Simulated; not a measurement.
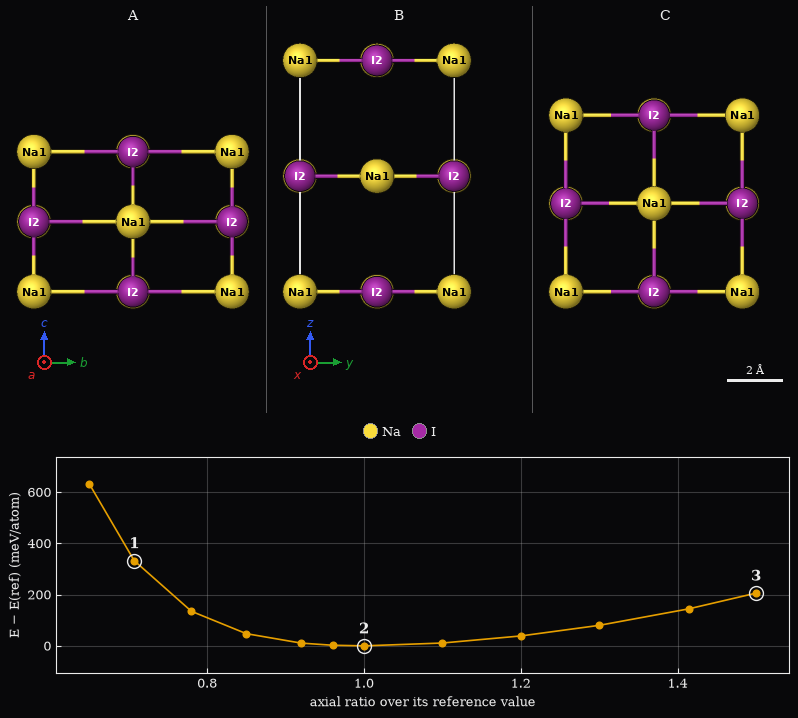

Energy scan for a crystal of NaI (Fm-3m), in which the ratio of the cell's length along z to its lengths across, counted as 1 for the reference, is changed at fixed volume (a tetragonal or Bain path), with the atoms kept at their fractional coordinates. x, y and z are the Cartesian axes of the input. The frames are shuffled; the numbered points of the plot belong to them. Style: ball-and-stick. Shown: the conventional cell (4 times the calculation's cell), along the a axis. Lengths and directions refer to the drawn axes.

These are results of DFT LDA, scalar-relativistic, plane waves, PAW, not measurements. (plane-wave cutoff 420 eV; k-point mesh 8 × 8 × 8; occupations gaussian; smearing width 0.05 eV; no spin polarisation). Energies (free energies at the smearing named) are counted from the cell as listed in its source, which wasn't relaxed.

Match the frames to the points.

Point 1 is frame A (the relative ratio 0.707, 333 meV/atom); 2 is frame C (the relative ratio 1.00, 0 meV/atom); 3 is frame B (the relative ratio 1.50, 206 meV/atom). Of the computed points the lowest is at the relative ratio 1.00, 0 meV/atom. At the ends of the scan the energy is 631 meV/atom (0.65) and 206 meV/atom (1.50). The unrelaxed reference is under a pressure of −1.6 GPa. The distortion takes the space group from Fm-3m to I4/mmm. At the relative ratio 1.50 the cell of the drawing goes a 6.473 → 5.655 Å, b 6.473 → 5.655 Å, c 6.473 → 8.482 Å.

Cost: 12 of the runs behind this (LDA single point; inputs of 2 atoms) needed 2.1 to 4.3 s of wall time each (median 3.9 s), on one thread (processor not recorded). Launch command: `dft run input.yaml --threads 1 --pin off --max-ram 1228MiB --backend cpu --events-out ev --progress --plain --runs-dir out`. The program was a development build.
